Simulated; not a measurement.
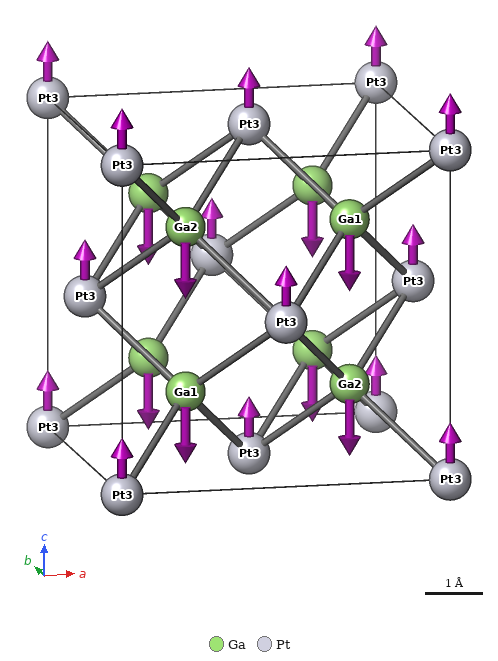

One vibrational mode of solid Ga$_{2}$Pt at the zone centre. Displacements are drawn as purple arrows; their common scale and sign are arbitrary. The picture is a ball-and-stick view of the conventional cell (4 times the calculation's cell), seen slightly off an axis. Lengths and directions refer to the drawn axes.

These are results of an electronic-structure code, DFT PBEsol, scalar-relativistic, plane waves, PAW, not measurements. Set-up: plane-wave cutoff 420 eV; k-point mesh 12 × 12 × 12; occupations fermi dirac; smearing width 0.15 eV; no spin polarisation.

The frequencies depend somewhat on the k-mesh and the smearing.

**Describe the mode and give its frequency.**

This is the T₁u mode (triply degenerate; one member of the set is drawn) at 4.97 THz, the lowest optical level, infrared-active by symmetry. The Ga sublattice moves against the Pt sublattice, along c; the kinetic energy is shared as Ga 58 %, Pt 42 %. In this calculation the crystal has no gap, so free carriers would screen its infrared response.

Run time: a run of the PBEsol phonon calculation behind this took 59 s (wall time) on one thread of Arm Neoverse V2, with a peak memory of 0.93 GiB. Command: `dft run input.yaml --threads 1 --pin off --max-ram 3072MiB --backend cpu --events-out ev --progress --plain --runs-dir out`. The host was shared with other jobs. The program was a development build.
